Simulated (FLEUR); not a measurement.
# TiS$_{2}$: 7 runs along one coordinate

System: TiS$_{2}$ (P-3m1, 3 atoms in the cell).
Method: Kohn-Sham DFT of a periodic cell, PBE, all-electron, no spin polarisation (FLEUR MaX-R8.1 (later development tree)).

The 7 runs differ only in the geometry, by an even scaling of the cell at fixed fractional positions. The structure derives from an entry of the Crystallography Open Database.

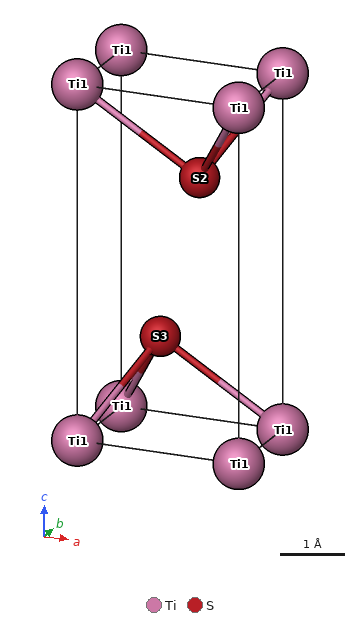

Figure 1. The structure of run 4 (ball-and-stick view of the cell of the calculation, seen slightly off an axis; atoms are numbered from 1 in the order of the input).

## Input of run 4
```
<?xml version="1.0" encoding="UTF-8" standalone="no"?>
<fleurInput fleurInputVersion="0.39">
   <comment>
      TiS2                                                                                                
   </comment>
   <calculationSetup>
      <cutoffs Kmax="5.08" Gmax="15.7" GmaxXC="15.7" numbands="0"/>
      <scfLoop itmax="60" minDistance="0.00001" maxIterBroyd="15" imix="Anderson" alpha="0.05" precondParam="0.0" spinf="2.0" sdNocoIR="T"/>
      <coreElectrons ctail="T" frcor="F" kcrel="0" coretail_lmax="0"/>
      <xcFunctional name="pbe" relativisticCorrections="F"/>
      <magnetism jspins="1"/>
      <soc l_soc="F" theta="0.0" phi="0.0" spav="F"/>
      <expertModes spex="0" secvar="F"/>
      <geometryOptimization l_f="T" forcealpha="1.0" forcemix="BFGS" epsdisp="0.0005" epsforce="0.0002"/>
      <ldaU l_linMix="F" mixParam="0.05" spinf="1.0"/>
   </calculationSetup>
   <cell>
      <bzIntegration valenceElectrons="24.0" mode="hist" fermiSmearingEnergy="0.00183747">
         <kPointListSelection listName="default-1"/>
         <!-- k-points included here -->
         <xi:include xmlns:xi="http://www.w3.org/2001/XInclude" href="kpts.xml"> </xi:include>
      </bzIntegration>
      <!-- symmetry operations included here -->
      <xi:include xmlns:xi="http://www.w3.org/2001/XInclude" href="sym.xml"> </xi:include>
      <bulkLattice scale="1.0">
         <bravaisMatrix>
            <row-1>    6.4477455371351997     0.0000000000000000     0.0000000000000000</row-1>
            <row-2>   -3.2238727685675999     5.5839114322731929     0.0000000000000000</row-2>
            <row-3>    0.0000000000000000     0.0000000000000000    10.7619902795970006</row-3>
         </bravaisMatrix>
      </bulkLattice>
   </cell>
   <atomSpecies>
      <species name="Titanium (Ti)" element="Ti" atomicNumber="22">
         <mtSphere radius="2.19" gridPoints="747" logIncrement="0.016"/>
         <atomicCutoffs lmax="9" lnonsphr="7"/>
         <electronConfig flipSpins="F">
            <coreConfig>(1s1/2) (2s1/2) (2p1/2) (2p3/2)</coreConfig>
            <valenceConfig>(3s1/2) (3p1/2) (3p3/2) (4s1/2) (3d3/2) (3d5/2)</valenceConfig>
            <stateOccupation state="(3d3/2)" spinUp="0.400000" spinDown="0.400000"/>
            <stateOccupation state="(3d5/2)" spinUp="0.600000" spinDown="0.600000"/>
         </electronConfig>
         <energyParameters s="4" p="4" d="3" f="4"/>
         <lo type="SCLO" l="0" n="3" eDeriv="0"/>
         <lo type="SCLO" l="1" n="3" eDeriv="0"/>
         <lo type="SCLO" l="1" n="3" eDeriv="1"/>
         <lo type="SCLO" l="2" n="3" eDeriv="2"/>
         <lo type="SCLO" l="3" n="4" eDeriv="2"/>
      </species>
      <species name="Sulfur (S)" element="S" atomicNumber="16">
         <mtSphere radius="1.93" gridPoints="659" logIncrement="0.018"/>
         <atomicCutoffs lmax="8" lnonsphr="6"/>
         <electronConfig flipSpins="F">
            <coreConfig>(1s1/2) (2s1/2) (2p1/2) (2p3/2)</coreConfig>
            <valenceConfig>(3s1/2) (3p1/2) (3p3/2)</valenceConfig>
            <stateOccupation state="(3p1/2)" spinUp="0.666667" spinDown="0.666667"/>
            <stateOccupation state="(3p3/2)" spinUp="1.333333" spinDown="1.333333"/>
         </electronConfig>
         <energyParameters s="3" p="3" d="3" f="4"/>
         <lo type="SCLO" l="0" n="3" eDeriv="2"/>
         <lo type="SCLO" l="1" n="3" eDeriv="2"/>
         <lo type="SCLO" l="2" n="3" eDeriv="2"/>
         <lo type="SCLO" l="3" n="4" eDeriv="2"/>
      </species>
   </atomSpecies>
   <atomGroups>
      <atomGroup species="Titanium (Ti)">
         <relPos label="                   1">.0000000000 .0000000000 .0000000000</relPos>
         <force calculate="T" relaxXYZ="TTT"/>
      </atomGroup>
      <atomGroup species="Sulfur (S)">
         <relPos label="                   2">-1.000/3.000 1.000/3.000 -1.000/4.000</relPos>
         <relPos label="                   3">1.000/3.000 -1.000/3.000 1.000/4.000</relPos>
         <force calculate="T" relaxXYZ="TTT"/>
      </atomGroup>
   </atomGroups>
   <output dos="F" band="F" slice="F">
      <checks vchk="F" cdinf="F"/>
      <bandDOS minEnergy="-.5*Htr" maxEnergy="0.5*Htr" sigma="0.015" storeEVData="T"/>
      <vacuumDOS vacdos="F" integ="F" star="F" nstars="0" locx1="0.0" locy1="0.0" locx2="0.0" locy2="0.0" nstm="0" tworkf="0.0"/>
      <unfoldingBand unfoldBand="F" supercellX="1" supercellY="1" supercellZ="1"/>
      <plotting iplot="0" polar="F">
         <plot TwoD="T" vec1="  1.0  0.0  0.0" vec2="  0.0  1.0  0.0" vec3="  0.0  0.0  1.0" zero="  0.0  0.0  0.0" file="plot"/>
      </plotting>
      <chargeDensitySlicing numkpt="0" minEigenval="0.0" maxEigenval="0.0" nnne="0" pallst="F"/>
      <specialOutput eonly="F"/>
      <moessbauerParams electricFieldGradient="T" isomerShift="T" coreHyperfine="T" valenceHyperfine="T"/>
      <magneticCircularDichroism mcd="F" energyLo="-10.0" energyUp="0.0"/>
   </output>
  <!-- We include the file relax.xml here to enable relaxations (see documentation) -->
  <xi:include xmlns:xi="http://www.w3.org/2001/XInclude" href="relax.xml"> <xi:fallback/> </xi:include>
</fleurInput>
```

Command:
```bash
inpgen -f crystal.txt -profile fastHighL; fleur_MPI
```

Run 6 has the same physical settings and fractional positions; its lattice vectors (Å) are:
```
   3.456900    0.000000    0.000000
  -1.728450    2.993763    0.000000
   0.000000    0.000000    5.769943
```

## Results, with one run withheld

| run | volume per atom (Å³) | free energy per atom, from the lowest run given (meV) |
| --- | --- | --- |
| 1 | 17.991 | 26.07 |
| 2 | 18.374 | 11.88 |
| 3 | 18.756 | 3.37 |
| 4 | 19.139 | 0.00 |
| 5 | 19.522 | 1.28 |
| 6 | 19.905 | ? |
| 7 | 20.287 | 16.08 |

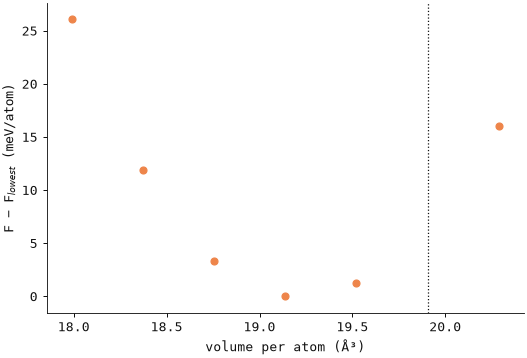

Figure 2. Free energy per atom of the runs given; the dotted line marks run 6.

Estimate the energy of run 6 from the others.

A cubic polynomial in V^(−2/3) (the Birch–Murnaghan form), fitted to the 6 runs given, misses them by at most 0.01 meV per atom. With x = V^(−2/3) − 0.14051 Å⁻², it reads F = 0.76098 + 1516.9 x + 6.6481e+05 x² − 80777 x³ (meV per atom). At run 6 it gives 6.78 meV per atom, and the run itself gives 6.78. The fit has its minimum at 19.220 Å³ per atom, where V d²F/dV² gives 95.7 GPa. Cell shape and fractional positions are held, so this is the stiffness under even scaling; the relaxed bulk modulus wasn't computed and can be far lower in a crystal of layers, chains or molecules like this one.

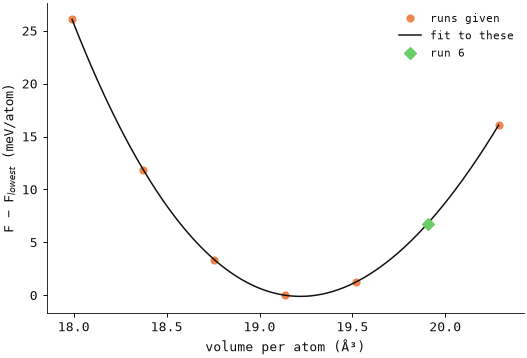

Figure 3. The fit and the withheld run.

## Output (run 6)
```
Welcome to FLEUR        (www.flapw.de)
      MaX-Release 8.1          (www.max-centre.eu)

 ========== k-point set info ==========
 Selected k-point list: default-1
 k-point list type: mesh
 9 x 9 x 5
 Number of k points: 50

 ------------Calculation Setup---------------------------
 Number of MPI-tasks      :            1
 Number of PE/node        :            1
 Number of OMP-threads    :            1
 Most efficient MPI parallelization for:
           1           2           5          10          25          50
 Additional eigenvalue parallelization possible
 Number of basis functions:         1006
 Approximate size of matrices (H+S) per k-point:         0.015 GB
 --------------------------------------------------------

 Iteration:     1   Distance:      11.73258018 me/bohr^3

 Iteration:     2   Distance:       9.87249246 me/bohr^3

 Iteration:     3   Distance:       5.54131683 me/bohr^3

 Iteration:     4   Distance:      10.85587888 me/bohr^3

 Iteration:     5   Distance:       5.90142970 me/bohr^3

 Iteration:     6   Distance:       0.76508182 me/bohr^3

 Iteration:     7   Distance:       0.62845060 me/bohr^3

 Iteration:     8   Distance:       0.21932631 me/bohr^3

 Iteration:     9   Distance:       0.12765321 me/bohr^3

 Iteration:    10   Distance:       0.04040383 me/bohr^3

 Iteration:    11   Distance:       0.02292410 me/bohr^3

 Iteration:    12   Distance:       0.00298992 me/bohr^3

 Iteration:    13   Distance:       0.01316886 me/bohr^3

 Iteration:    14   Distance:       0.00080893 me/bohr^3

 Iteration:    15   Distance:       0.00060426 me/bohr^3

 Iteration:    16   Distance:       0.00042424 me/bohr^3

 Iteration:    17   Distance:       0.00026105 me/bohr^3

 Iteration:    18   Distance:       0.00004235 me/bohr^3

 Iteration:    19   Distance:       0.00001234 me/bohr^3

 Iteration:    20   Distance:       0.00000810 me/bohr^3

 ********************************************************************
 Run finished successfully
 Stop message:
   all done
 ********************************************************************
```

Wall time of the runs with 3 atoms in the input: PBE equation of state (6 runs), 4.3 to 5.9 min each; PBE single point, 6.3 min. They ran on one thread of Arm Neoverse V1. This isn't a like-for-like benchmark. The hosts were shared with other jobs.
